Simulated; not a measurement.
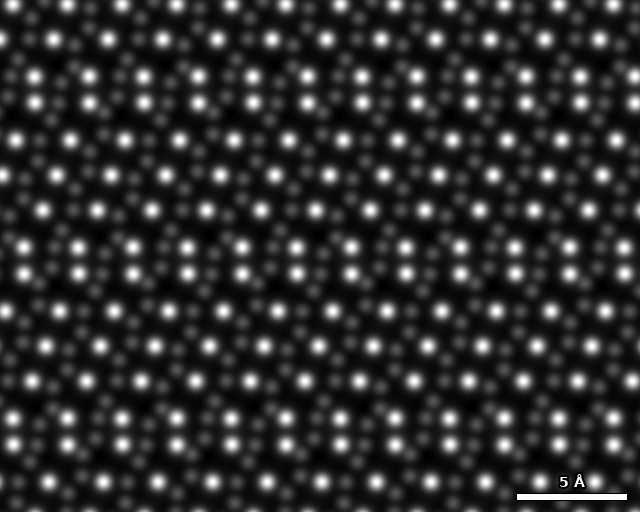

HAADF-like image of Ti5O9. The image is simulated as a sum over atoms of Z^1.7, blurred by a 0.50 Å probe (no channelling). The probe carries 25 % of its weight in a tail 2.5 times as wide. The display is stretched by a gamma of 0.65; percentages refer to the linear signal.

Give the net of the columns and its spacings.

Answer. The pattern repeats on an oblique net of 5.0 × 8.2 Å with an angle of 104°.

Which plane group does this projection have?

Answer. p2: twofold rotation points, no mirror or glide lines.

How many columns does the smallest repeating cell hold, and how many levels of brightness?

Answer. 28 columns in the primitive cell of 39.8 Å², with 2 levels of brightness (about 100, 20 % of the brightest, counted from the darkest point).

The crystal is Ti₅O₉ (P-1, No. 2) seen along [1 -1 0]. Atomic positions: the end point of a relaxation with DFT PBE, scalar-relativistic, plane waves, PAW.

The PBE cell relaxation behind this (28 atoms in its input) took 37 min on 8 threads of Arm Neoverse V1, with a peak memory of 8.1 GiB. The host was shared, and the program was a development build.
